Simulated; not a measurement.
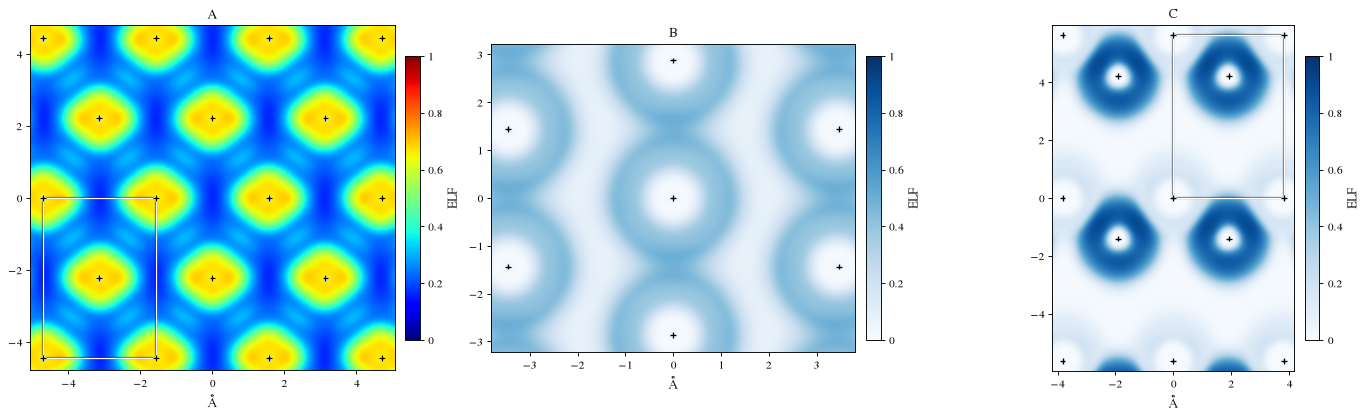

The electron localisation function of 3 systems, each on a plane through atoms (crosses mark nuclei in the plane).

These are results of DFT r2SCAN, scalar-relativistic, plane waves, PAW, not measurements.

System 1: Ge, the (001) plane of the conventional cell. Space group C2/c; a structure from a database of computed crystals, not necessarily the ambient phase; changed on purpose from its base cell (strain -0.1000 x Voigt [0, 0, 0, 0, 0, 1], atoms carried along).

System 2: Pt, the (011̄) plane of the conventional cell. Space group Im-3m; a cell that goes back to a database of computed crystals (as listed there, or changed since), not necessarily the ambient phase.

```
CELL_PARAMETERS angstrom
3.13897 0.00000 0.00000
0.00000 3.13897 0.00000
0.00000 0.00000 3.13897
ATOMIC_POSITIONS crystal
Pt 0.00000 0.00000 0.00000
Pt 0.50000 0.50000 0.50000
```

System 3: ZnS, the (010) plane of the conventional cell. Space group I-4m2; changed on purpose from its base cell (strain +0.000 along x and y, +0.040 along z, atoms carried along); computed pressure about −4 GPa in this cell.

```cif
data_structure
_symmetry_space_group_name_H-M 'P 1'
_symmetry_Int_Tables_number 1
_cell_length_a 3.8250
_cell_length_b 3.8250
_cell_length_c 5.6257
_cell_angle_alpha 90.000
_cell_angle_beta 90.000
_cell_angle_gamma 90.000
_cell_volume 82.31
loop_
_atom_site_label
_atom_site_type_symbol
_atom_site_fract_x
_atom_site_fract_y
_atom_site_fract_z
_atom_site_occupancy
Zn1 Zn 0.00000 0.00000 0.00000 1
Zn2 Zn 0.50000 0.50000 0.50000 1
S1 S 0.00000 0.50000 0.25000 1
S2 S 0.50000 0.00000 0.75000 1
```

**Match each panel to its system.**

Panel A is system 2, Pt: the plane holds Pt. Pt–Pt (2.72 Å): the ELF is about 0.30 at the midpoint; no shared electron pair shows on this line. Panel B is system 1, Ge: the plane holds Ge. Ge–Ge (2.87 Å): the ELF is about 0.50 at the midpoint. Panel C is system 3, ZnS: the plane holds Zn and S. Zn–S (2.37 Å): the ELF peaks at about 0.90 in the valence shell of S, 0.8 Å from its nucleus, and is about 0.60 at the midpoint.

Wall-clock times: r2SCAN cell relaxation, 83 s; r2SCAN single point (2 runs, 2 atoms), 18 s to 5.8 min each. They ran on one thread of Intel Xeon at 2.5 GHz (Skylake/Cascade Lake). Launch command: `dft run input.yaml --threads 1 --pin off --max-ram 2560MiB --backend cpu --events-out ev --progress --plain --runs-dir out`. This isn't a like-for-like benchmark. The hosts were shared with other jobs. The program was a development build.
